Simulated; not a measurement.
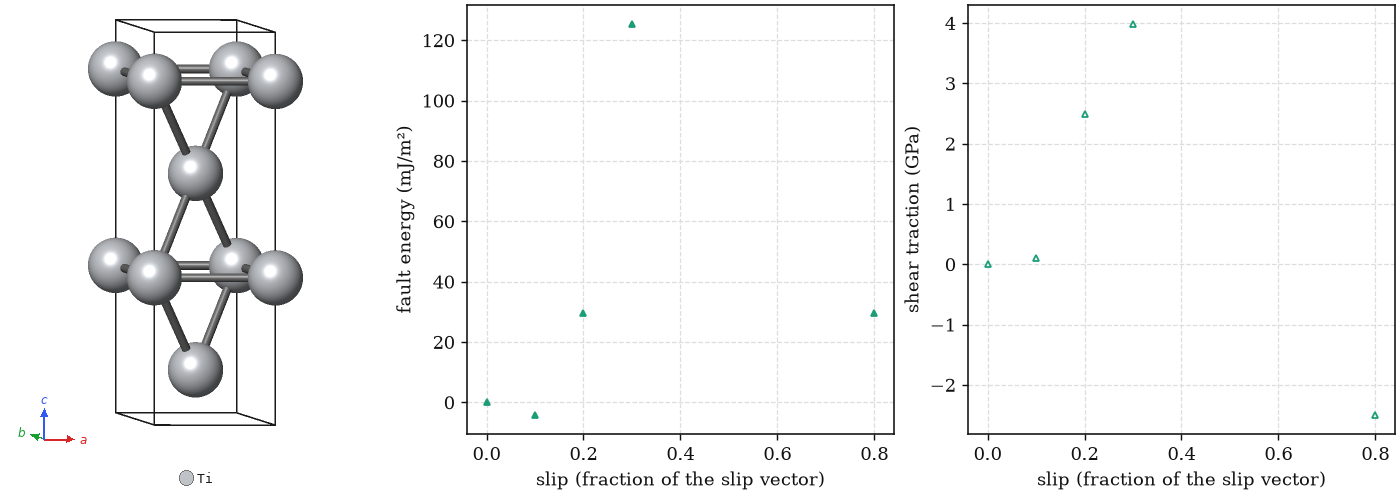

Plotted: fault energy and shear traction against slip for Ti, space group Im-3m (No. 229). The cell is drawn beside the plot.

Starting cell:
```yaml
crystal:
  lattice:
    - [-1.60512, 1.60512, -1.60512]
    - [-1.60512, -1.60512, 1.60512]
    - [0.00000, 6.42046, 6.42046]
  atoms:
    - { symbol: Ti, position: [0.00000, 0.00000, 0.87500] }
    - { symbol: Ti, position: [0.50000, 0.50000, 0.12500] }
    - { symbol: Ti, position: [0.00000, 0.00000, 0.37500] }
    - { symbol: Ti, position: [0.50000, 0.50000, 0.62500] }
```

Method: rigid slide of a crystal across a plane by tilting cell vector c, one fault a cell, unrelaxed, by plane-wave density functional theory with PAW datasets, free energies less that of the undisturbed cell; scalar-relativistic. Level: PBEsol, no spin polarisation.

wave cutoff 420 eV; k mesh 22×22×7; occupations Gaussian; smearing width 0.15 eV; k shift (0, 0, 0) (mesh steps); start relaxed; height of the cut 0 (fraction of cell vector c); slip vector (1, 0) (multiples of cell vectors a and b).

The points at slip 0.6 and 0.8 follow from computed ones by symmetry.

The points at slip 0.4, 0.5 and 0.6 are left out of the plot. What values does the calculation give there?

```
slip (fraction of the slip vector)  fault energy (mJ/m²)  shear traction (GPa)
                               0.4                 225.7                  2.80
                               0.5                 266.1                  0.00
                               0.6                 225.7                 -2.80
```

Run times: 6 of the runs behind this (PBEsol single point; inputs of 4 atoms) took 36 s to 1.9 min of wall time each (median 85 s), on 2 threads of Arm Neoverse V1. Launch command: `dft run input.yaml --threads 2 --pin off --max-ram 5120MiB --backend cpu --events-out ev --progress --plain --runs-dir out`. The hosts were shared, and the program was a development build.
